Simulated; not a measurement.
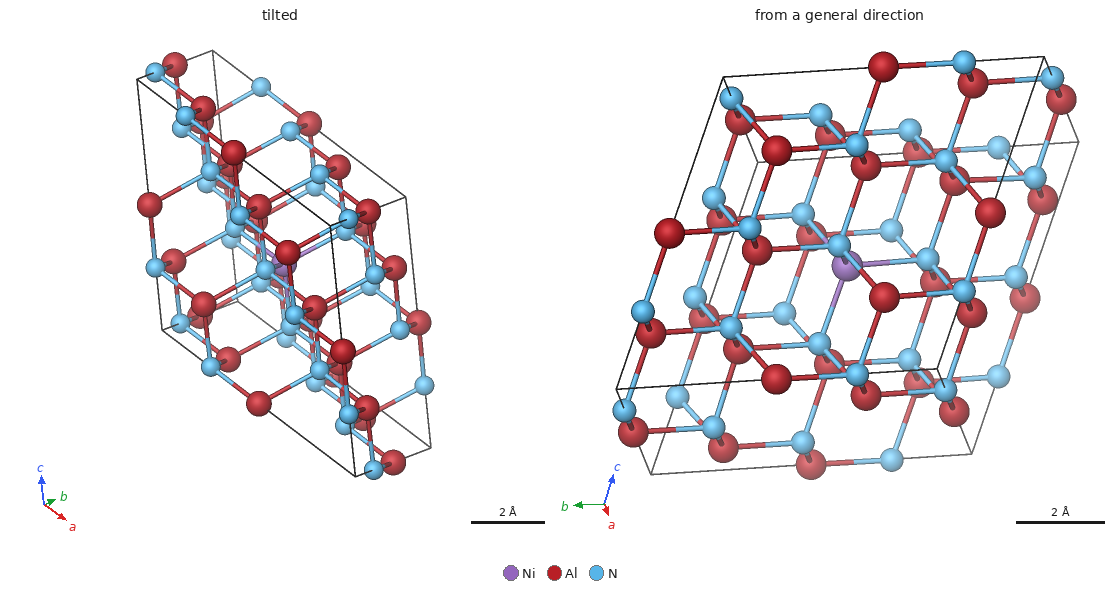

View slightly off an axis and from a general direction, drawn as a ball-and-stick model. The lines enclose the supercell; boundary atoms appear with their images. The host is AlN, in a cell of 32 sites, and the cell carries a charge of +1.

Q: What imperfection does the supercell contain?

A: Nickel on an aluminium site (a substitutional impurity). It is bonded to four N in a tetrahedral arrangement at about 1.9 Å.

Calculation details: DFT PBE, scalar-relativistic, plane waves, PAW; a 420 eV plane-wave basis, a 2×2×2 k-point grid, Gaussian smearing of 0.01 eV, collinear spins.

Q: Is the defect magnetic?

A: Yes, a net moment of 2.0 μB per cell in this solution.

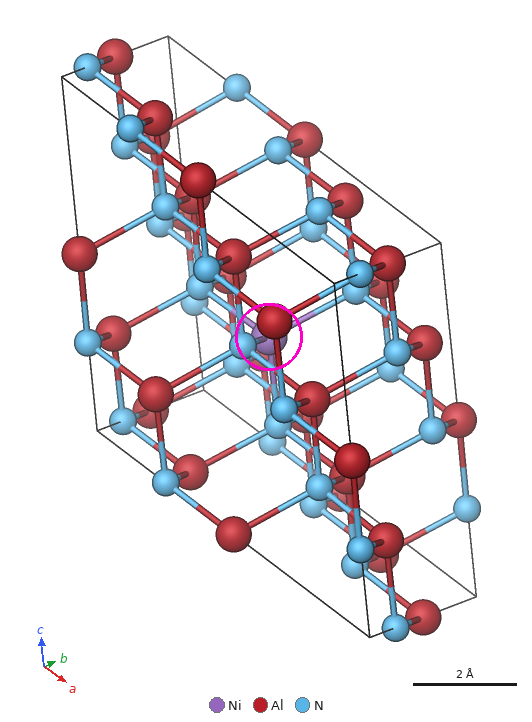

The same cell with a ring at the defect's site.

The atoms were relaxed in the host's cell with DFT PBE, scalar-relativistic, plane waves, PAW.

The PBE relaxation behind this (32 atoms in its input) took 38 s of wall time on 4 threads of Arm Neoverse V1, with a peak memory of 1.1 GiB. The machine was shared, and the program was a development build.
